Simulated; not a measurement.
System CsTaN2 (space group I-42d, No. 122); source of the atomic positions: the input geometry of an electronic-structure calculation (not necessarily at equilibrium).

```xyz
16
Lattice="6.2153 0.0000 0.0000 0.0000 6.2153 0.0000 0.0000 0.0000 8.8499" Properties=species:S:1:pos:R:3 pbc="T T T"
Cs    3.1076    0.0000    2.2125
Cs    3.1076    3.1076    0.0000
Ta    0.0000    3.1076    2.2125
Ta    0.0000    0.0000    0.0000
N     5.8956    1.5538    1.1062
N     1.5538    0.3196    7.7437
N     0.3196    4.6614    1.1062
N     4.6614    5.8956    7.7437
Cs    0.0000    3.1076    6.6374
Cs    0.0000    0.0000    4.4250
Ta    3.1076    0.0000    6.6374
Ta    3.1076    3.1076    4.4250
N     2.7880    4.6614    5.5312
N     4.6614    3.4273    3.3187
N     3.4273    1.5538    5.5312
N     1.5538    2.7880    3.3187
```

Bonds are taken as N–Ta below 2.2 Å; Cs is left out of the net, as the electropositive filling of the structure; no other contact counts. Simplification: prune 0- and 1-connected atoms, fold 2-connected ones into links.

What net does this leave?

The result is a uninodal 4-connected, three-periodic net: Ta is a 4-connected node. N becomes part of the edges. It is the dia net, known from diamond, zinc blende and cristobalite. It is a single net, without interpenetration.

| node | links | point symbol | coordination sequence |
| --- | --- | --- | --- |
| Ta | 4 | 6^6 | 4 12 24 42 64 92 |

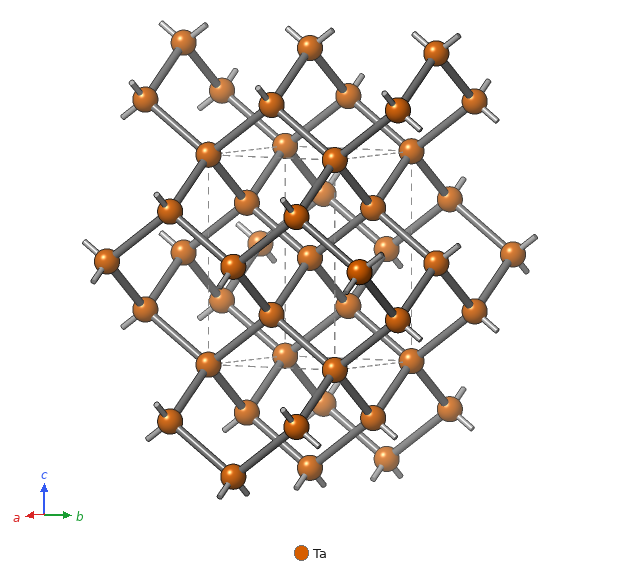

Nodes are coloured by topological kind. Edges to nodes outside the piece are drawn as stubs.

The PBE single point behind this (16 atoms in its input) took 2 s (wall time) on 4 threads (processor not recorded). Command: `dft run input.yaml --threads 4 --pin off --max-ram 5120MiB --backend cpu --events-out ev --progress --plain --runs-dir out`. The program was a development build.
